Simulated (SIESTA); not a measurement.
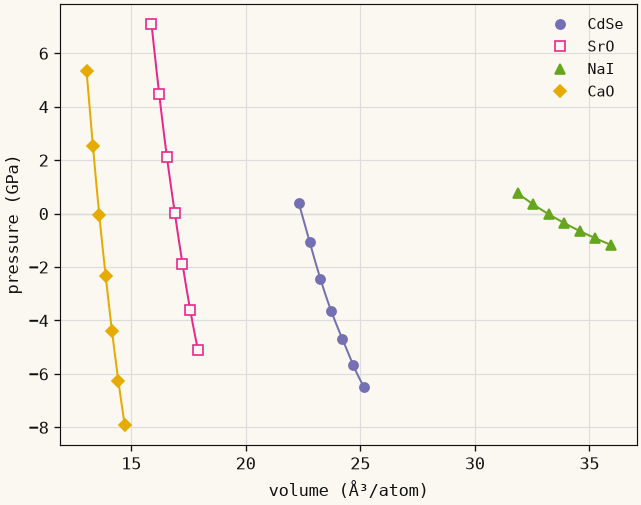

The picture above shows the pressure against volume, with one curve for each compound, for CaO, CdSe, NaI and SrO (all in space group Fm-3m (No. 225)).

Method: DFT in numerical atomic orbitals with pseudopotentials, no spin polarisation; energies at scaled volumes of the given cell, shape and fractions fixed, counted from the fit's minimum, third-order Birch-Murnaghan fit (SIESTA 5.4.2). Level: PBEsol.

```json
{"setting": "occupations", "value": "Fermi–Dirac"}
{"setting": "smearing width", "value": "0.05 eV"}
{"setting": "potentials", "value": "PseudoDojo 0.4 standard, converted to PSML, two zetas on semicore shells"}
```

Settings that differ: CdSe: k mesh 8×8×8; SrO: k mesh 9×9×9; NaI: k mesh 7×7×7; CaO: k mesh 10×10×10.

Order the curves by fitted equilibrium volume, smallest first.

Answer. CaO 13.602, SrO 16.904, CdSe 22.446, NaI 33.144 Å³/atom.

Order the curves by fitted bulk modulus, smallest first.

Answer. NaI 18.2, CdSe 75.1, SrO 99.9, CaO 118.4 GPa.

Limits of the calculation: mulliken charges mean little with such far-reaching orbitals.

Cost: 4 timed runs behind this (PBEsol equation of state; inputs of 2 atoms) needed 2.7 to 6.3 min of wall time each, on one thread of Arm Neoverse V1 or Intel Xeon 6975P-C (Granite Rapids). The hosts were shared, so the times are rough.
